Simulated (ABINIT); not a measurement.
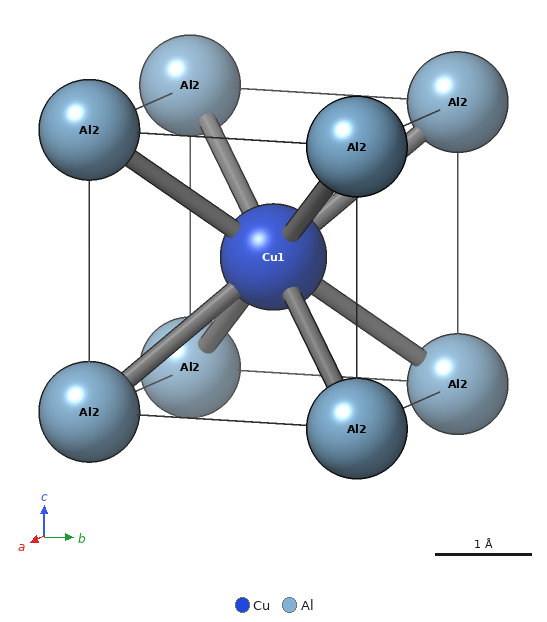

Figure 1. The input geometry (ball-and-stick view of the cell of the calculation, seen slightly off an axis; atoms are numbered from 1 in the order of the input). An atom can appear more than once, as a periodic image. Near neighbours in the periodic cell (some may lie outside the picture): Cu has 8 Al at 2.60 Å; Al has 8 Cu at 2.60 Å.

## Optical-spectrum calculation of AlCu (part 1 of 2)

The run: optical-spectrum calculation of AlCu (2 atoms in the cell). Method and program: Kohn-Sham DFT of a periodic cell, LDA, PseudoDojo NC SR LDA v0.4.1 standard, no spin polarisation (ABINIT 10.8.3).

The structure derives from a Materials Project entry.

## The program's output
```
.Version 10.8.3 of ABINIT
 DATASET    1 : space group Pm -3 m (#221); Bravais cP (primitive cubic)
================================================================================
 Values of the parameters that define the memory need for DATASET  1.
     intxc =       0    ionmov =       0      iscf =       7    lmnmax =       6
     lnmax =       6     mgfft =      36  mpssoang =       3    mqgrid =    3001
     natom =       2  nloc_mem =       1    nspden =       1   nspinor =       1
    nsppol =       1      nsym =      48    n1xccc =    2501    ntypat =       2
    occopt =       3   xclevel =       1
       mpw =        2731          nfft =       46656          nkpt =         120
================================================================================
================================================================================

 DATASET    2 : space group Pm -3 m (#221); Bravais cP (primitive cubic)
================================================================================
 Values of the parameters that define the memory need for DATASET  2.
     intxc =       0    ionmov =       0      iscf =      -3    lmnmax =       6
     lnmax =       6     mgfft =      36  mpssoang =       3    mqgrid =    3001
     natom =       2  nloc_mem =       1    nspden =       1   nspinor =       1
    nsppol =       1      nsym =      48    n1xccc =    2501    ntypat =       2
    occopt =       3   xclevel =       1
       mpw =        2731          nfft =       46656          nkpt =         120
================================================================================
================================================================================

 DATASET    3 : space group Pm -3 m (#221); Bravais cP (primitive cubic)
================================================================================
 Values of the parameters that define the memory need for DATASET  3.
     intxc =       0    ionmov =       0      iscf =       7    lmnmax =       6
     lnmax =       6     mgfft =      36  mpssoang =       3    mqgrid =    3001
     natom =       2  nloc_mem =       1    nspden =       1   nspinor =       1
    nsppol =       1      nsym =      48    n1xccc =    2501    ntypat =       2
    occopt =       3   xclevel =       1
       mpw =        2731          nfft =       46656          nkpt =         120
================================================================================
================================================================================

--------------------------------------------------------------------------------
------------- Echo of variables that govern the present computation ------------
--------------------------------------------------------------------------------
 -outvars: echo values of preprocessed input variables --------
            acell      5.6644710699E+00  5.6644710699E+00  5.6644710699E+00 Bohr
              amu      6.35460000E+01  2.69815390E+01
             ecut      4.60000000E+01 Hartree
           getden1          0
           getden2          1
           getden3          0
           getwfk1          0
           getwfk2          0
           getwfk3          2
             iscf1          7
             iscf2         -3
             iscf3          7
              ixc           7
           jdtset        1    2    3
                       outvar_i_n : Printing only first  50 k-points.
         kptrlatt       16    0    0      0   16    0      0    0   16
          kptrlen      9.06315371E+01
            natom           2
            nband1         15
            nband2         23
            nband3         19
           nbdbuf1          0
           nbdbuf2          4
           nbdbuf3          0
           ndtset           3
            ngfft          36      36      36
             nkpt         120
            nstep1         80
            nstep2        120
            nstep3         80
             nsym          48
           ntypat           2
                       prtocc : prtvol=0, do not print more k-points.
                       prtocc : prtvol=0, do not print more k-points.
                       prtocc : prtvol=0, do not print more k-points.
           occopt           3
        optdriver1          0
        optdriver2          0
        optdriver3          8
           prtden1          1
           prtden2          0
           prtden3          1
        prtebands           0
           prteig           0
           prtevk1          0
           prtevk2          0
           prtevk3          1
            prtwf1          0
            prtwf2          1
            prtwf3          1
           shiftk      5.00000000E-01  5.00000000E-01  5.00000000E-01
          spgroup         221
           tolvrs1     1.00000000E-12
           tolvrs2     0.00000000E+00
           tolvrs3     0.00000000E+00
           tolwfr1     0.00000000E+00
           tolwfr2     1.00000000E-12
           tolwfr3     0.00000000E+00
           tsmear      4.99790782E-03 Hartree
            typat      1  2
         wfk_task1          0
         wfk_task2          0
         wfk_task3          7
                       outvars : Printing only first  50 k-points.
           xangst      1.4987545000E+00  1.4987545000E+00  1.4987545000E+00
                       0.0000000000E+00  0.0000000000E+00  0.0000000000E+00
            xcart      2.8322355350E+00  2.8322355350E+00  2.8322355350E+00
                       0.0000000000E+00  0.0000000000E+00  0.0000000000E+00
             xred      5.0000000000E-01  5.0000000000E-01  5.0000000000E-01
                       0.0000000000E+00  0.0000000000E+00  0.0000000000E+00
            znucl       29.00000   13.00000

================================================================================

 chkinp: Checking input parameters for consistency, jdtset=   1.

 chkinp: Checking input parameters for consistency, jdtset=   2.

 chkinp: Checking input parameters for consistency, jdtset=   3.

================================================================================
== DATASET  1 ==================================================================

--- !DatasetInfo
iteration_state: {dtset: 1, }
dimensions: {natom: 2, nkpt: 120, mband: 15, nsppol: 1, nspinor: 1, nspden: 1, mpw: 2731, }
cutoff_energies: {ecut:  46.0, pawecutdg:  -1.0, }
electrons: {nelect:   2.20000000E+01, charge:   0.00000000E+00, occopt:   3.00000000E+00, tsmear:   4.99790782E-03, }
meta: {optdriver: 0, ionmov: 0, optcell: 0, iscf: 7, paral_kgb: 0, }
...

 Exchange-correlation functional for the present dataset will be:
  LDA: Perdew-Wang 92 LSD fit to Ceperley-Alder data - ixc=7
  J.P.Perdew and Y.Wang, PRB 45, 13244 (1992)

 Real(R)+Recip(G) space primitive vectors, cartesian coordinates (Bohr,Bohr^-1):
 R(1)=  5.6644711  0.0000000  0.0000000  G(1)=  0.1765390  0.0000000  0.0000000
 R(2)=  0.0000000  5.6644711  0.0000000  G(2)=  0.0000000  0.1765390  0.0000000
 R(3)=  0.0000000  0.0000000  5.6644711  G(3)=  0.0000000  0.0000000  0.1765390
 Unit cell volume ucvol=  1.8175154E+02 bohr^3
 Angles (23,13,12)=  9.00000000E+01  9.00000000E+01  9.00000000E+01 degrees

 getcut: wavevector=  0.0000  0.0000  0.0000  ngfft=  36  36  36
         ecut(hartree)=     46.000   => boxcut(ratio)=   2.08161

--- Pseudopotential description ------------------------------------------------
- pspini: atom type   1  psp file is ./Cu.upf
  29.00000  19.00000  180309                  znucl, zion, pspdat
12 -1012 2 -1 1456                            pspcod,pspxc,lmax,lloc,mmax
     nproj     2     2     2

- pspini: atom type   2  psp file is ./Al.upf
  13.00000   3.00000  180309                  znucl, zion, pspdat
12 -1012 2 -1 1854                            pspcod,pspxc,lmax,lloc,mmax
     nproj     2     2     2

   4.91315214E+02                                ecore*ucvol(ha*bohr**3)
--------------------------------------------------------------------------------

================================================================================

--- !BeginCycle
iteration_state: {dtset: 1, }
solver: {iscf: 7, nstep: 80, nline: 4, wfoptalg: 0, }
tolerances: {tolvrs: 1.00E-12, }
...

     iter   Etot(hartree)      deltaE(h)  residm     vres2
 ETOT  1  -189.00369423264    -1.890E+02 5.003E-01 7.266E+03
 ETOT  2  -189.02467971469    -2.099E-02 2.977E-01 1.430E+04
 ETOT  3  -191.36171647835    -2.337E+00 8.099E-02 2.548E+03
 ETOT  4  -191.61593435145    -2.542E-01 1.364E-01 1.095E+03
 ETOT  5  -191.71124958370    -9.532E-02 8.815E-03 6.060E+02
 ETOT  6  -191.76066814414    -4.942E-02 1.856E-02 3.233E+02
 ETOT  7  -191.83667902753    -7.601E-02 2.291E-03 1.292E-01
 ETOT  8  -191.83639464566     2.844E-04 3.983E-03 1.516E+00
 ETOT  9  -191.83671264132    -3.180E-04 6.678E-04 7.489E-02
 ETOT 10  -191.83672997381    -1.733E-05 1.597E-03 1.238E-04
 ETOT 11  -191.83672998373    -9.922E-09 3.334E-04 7.174E-05
 ETOT 12  -191.83673000309    -1.936E-08 3.791E-04 6.043E-08
 ETOT 13  -191.83673000311    -1.504E-11 1.460E-04 1.850E-08
 ETOT 14  -191.83673000311    -3.126E-13 2.096E-04 1.707E-10
 ETOT 15  -191.83673000312    -1.393E-11 7.524E-05 1.168E-12
 ETOT 16  -191.83673000312     7.134E-12 1.109E-04 2.949E-14

 At SCF step   16       vres2   =  2.95E-14 < tolvrs=  1.00E-12 =>converged.

 Cartesian components of stress tensor (hartree/bohr^3)
  sigma(1 1)=  3.06635309E-04  sigma(3 2)=  0.00000000E+00
  sigma(2 2)=  3.06635309E-04  sigma(3 1)=  0.00000000E+00
  sigma(3 3)=  3.06635309E-04  sigma(2 1)=  0.00000000E+00

--- !ResultsGS
iteration_state: {dtset: 1, }
comment   : Summary of ground state results
lattice_vectors:
- [  5.6644711,   0.0000000,   0.0000000, ]
- [  0.0000000,   5.6644711,   0.0000000, ]
- [  0.0000000,   0.0000000,   5.6644711, ]
lattice_lengths: [   5.66447,    5.66447,    5.66447, ]
lattice_angles: [ 90.000,  90.000,  90.000, ] # degrees, (23, 13, 12)
lattice_volume:   1.8175154E+02
convergence: {deltae:  7.134E-12, res2:  2.949E-14, residm:  1.109E-04, diffor: null, }
etotal    :  -1.91836730E+02
entropy   :   0.00000000E+00
fermie    :   3.53305883E-01
cartesian_stress_tensor: # hartree/bohr^3
- [  3.06635309E-04,   0.00000000E+00,   0.00000000E+00, ]
- [  0.00000000E+00,   3.06635309E-04,   0.00000000E+00, ]
- [  0.00000000E+00,   0.00000000E+00,   3.06635309E-04, ]
pressure_GPa:  -9.0215E+00
xred      :
- [  5.0000E-01,   5.0000E-01,   5.0000E-01, Cu]
- [  0.0000E+00,   0.0000E+00,   0.0000E+00, Al]
cartesian_forces: # hartree/bohr
- [ -0.00000000E+00,  -0.00000000E+00,  -0.00000000E+00, ]
- [ -0.00000000E+00,  -0.00000000E+00,  -0.00000000E+00, ]
force_length_stats: {min:   0.00000000E+00, max:   0.00000000E+00, mean:   0.00000000E+00, }
...

 Integrated electronic density in atomic spheres:
 ------------------------------------------------
 Atom  Sphere_radius  Integrated_density
    1        2.00000         17.37218763
    2        2.00000          0.89203245
================================================================================

 ----iterations are completed or convergence reached----
```
